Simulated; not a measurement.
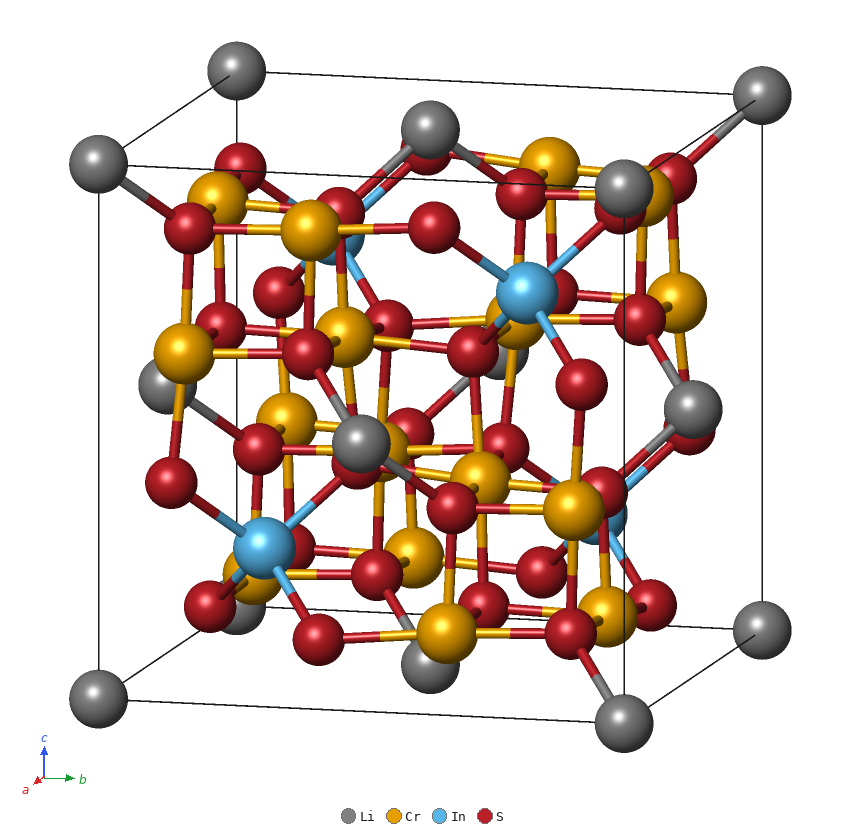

We look at a ball-and-stick model of the crystal slightly off an axis. The edges of the conventional unit cell are marked.

Cell parameters: a = 10.22 Å, b = 10.22 Å, c = 10.22 Å, α = 90.00°, β = 90.00°, γ = 90.00°.

Bonds shown: Cr–S up to 3.05 Å, In–S up to 3.13 Å, Li–S up to 3.03 Å (cut-off distances).

The composition is LiCr₄InS₈.

Q: What are the crystal system and the lattice centring?

A: Face-centred cubic.

Q: What is the coordination of Cr?

A: Each Cr has six S in a distorted octahedral arrangement at about 2.4 to 2.5 Å.

Q: How far does the bonding extend?

A: The bonds build a three-dimensional framework.

Starting structure: a structure listed in the Materials Project. Earlier steps of the study may have refined or changed the cell and positions. It was run through an electronic-structure code as a DFT input.

At this level of theory the cell isn't at rest (stretched, at -6 GPa), so its distances can differ from those at equilibrium, the more so the softer the solid.

Time and hardware: the LDA single point behind this (14 atoms in its input) took 4.2 min on 4 threads of Intel Xeon at 2.5 GHz (Skylake/Cascade Lake), with a peak memory of 1.9 GiB. The host was shared, and the program was a development build.
